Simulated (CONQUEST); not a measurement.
# SnSe: 7 runs along one coordinate

System: SnSe (Fm-3m, 4 atoms in the cell).
Method: Kohn-Sham DFT of a periodic cell, PBEsol, PseudoDojo NC PBEsol, no spin polarisation (CONQUEST 1.3).

The 7 runs differ only in the geometry, by an even scaling of the cell at fixed fractional positions. The structure derives from an entry of the Crystallography Open Database.

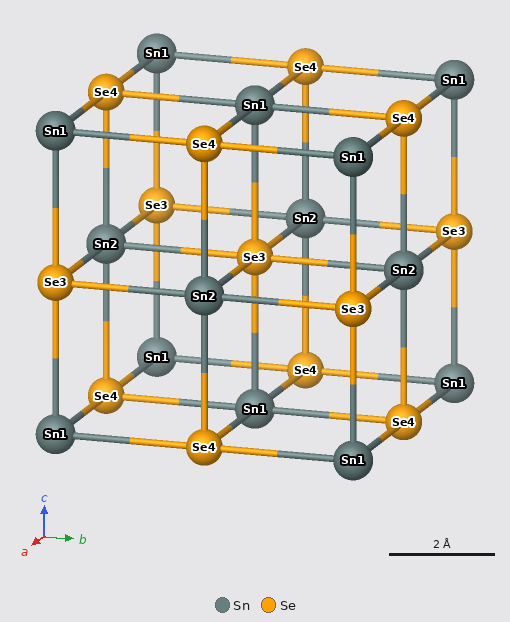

Figure 1. The structure of run 4 (ball-and-stick view of the cell 2 times as large as that of the calculation, set on its symmetry axes, seen slightly off an axis; atoms are numbered from 1 in the order of the input).

**Input of run 4**
```
IO.Title SnSe
IO.Coordinates coords.dat
IO.FractionalAtomicCoords T
IO.Iprint 2
IO.Iprint_init 1
General.NumberOfSpecies 2
General.PseudopotentialType hamann
AtomMove.TypeOfRun static
AtomMove.FullStress T
Grid.PointsAlongX 40
Grid.PointsAlongY 40
Grid.PointsAlongZ 60
DM.SolutionMethod diagon
Diag.MPMesh T
Diag.GammaCentred T
Diag.MPMeshX 6
Diag.MPMeshY 6
Diag.MPMeshZ 5
Diag.kT 0.00183747
minE.SCTolerance 1e-6
SC.MaxIters 100
IO.AtomChargeOutput T
%block ChemicalSpeciesLabel
1 118.710 Sn
2 78.960 Se
%endblock
```

Command:
```bash
OMP_NUM_THREADS=1 Conquest
```

Lattice vectors (Å) and fractional positions of run 4:
```
   4.256783    0.000000    0.000000
   0.000000    4.256783    0.000000
   0.000000    0.000000    6.020000
Sn  0.000000  0.000000  0.000000
Sn  0.500000  0.500000  0.500000
Se  0.000000  0.000000  0.500000
Se  0.500000  0.500000  0.000000
```

Run 6 has the same physical settings and fractional positions; its lattice vectors (Å) are:
```
   4.312800    0.000000    0.000000
   0.000000    4.312800    0.000000
   0.000000    0.000000    6.099220
```

**Results, with one run withheld**

```csv
run,volume per atom (Å³),"free energy per atom, from the lowest run given (meV)",pressure (GPa),gap on the mesh (eV)
1,25.635,7.56,2.42,0.16
2,26.180,1.55,1.08,0.14
3,26.725,0.00,−0.17,0.13
4,27.271,2.01,−0.95,0.14
5,27.816,6.96,−1.98,0.17
6,28.362,?,?,?
7,28.907,27.27,−3.65,0.23
```

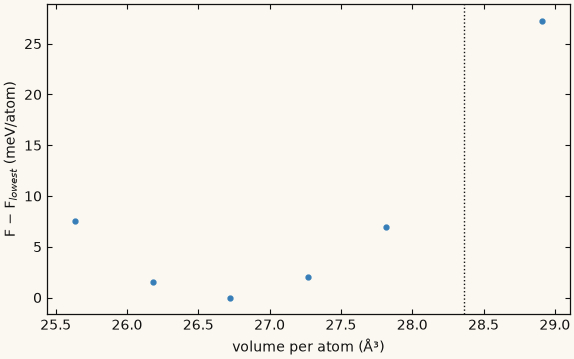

Figure 2. Free energy per atom of the runs given; the dotted line marks run 6.

Fit the runs given and predict run 6.

A cubic polynomial in V^(−2/3) (the Birch–Murnaghan form), fitted to the 6 runs given, misses them by at most 0.20 meV per atom. With x = V^(−2/3) − 0.11096 Å⁻², it reads F = 0.63985 − 1521.7 x + 8.1372e+05 x² − 5.7621e+06 x³ (meV per atom). At run 6 it gives 15.70 meV per atom, and the run itself gives 15.63. The slope of the fit gives a pressure −dF/dV of −2.96 GPa there, and the run prints −3.09 GPa. The two needn't agree exactly: the fit is approximate, and the printed stress carries an error of its own. The fit has its minimum at 26.713 Å³ per atom, where V d²F/dV² gives 53.2 GPa: the bulk modulus at this level, since symmetry fixes the shape and the positions. The gap on the mesh lies between 0.13 eV (run 3) and 0.23 eV (run 7); run 6 has 0.20 eV. These are gaps of this functional on this mesh, which can miss the band edges; they aren't the measured gap.

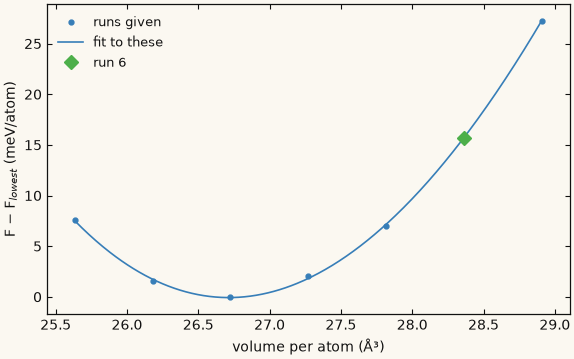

Figure 3. The fit and the withheld run.

**Some lines of the output (run 6)**
```
[...]
          DFT Total Energy                 :      -399.492332516704096 Ha
          Free Energy (E-TS)               :      -399.494744332179209 Ha
          DFT Total Energy                 :      -399.494355421507294 Ha
          Free Energy (E-TS)               :      -399.494568975282675 Ha
          DFT Total Energy                 :      -399.494444455589758 Ha
          Free Energy (E-TS)               :      -399.494567389292570 Ha
          DFT Total Energy                 :      -399.494446772491528 Ha
          Free Energy (E-TS)               :      -399.494567322794296 Ha
          DFT Total Energy                 :      -399.494446347557528 Ha
          Free Energy (E-TS)               :      -399.494567222019498 Ha
          DFT Total Energy                 :      -399.494446532272775 Ha
      | Free Energy as E-TS      =      -399.494567222019498 Ha
      |* DFT total energy        =      -399.494446532272775 Ha
    force: Average pressure:     -3.08980560 GPa
```

Notes: With a small basis of atomic orbitals these values can differ much from converged plane-wave results.

Run times: 7 timed runs behind this (PBEsol equation of state) took 35 to 38 s of wall time each (median 36 s), on one thread of Intel Xeon 6975P-C (Granite Rapids). The hosts were shared with other jobs.
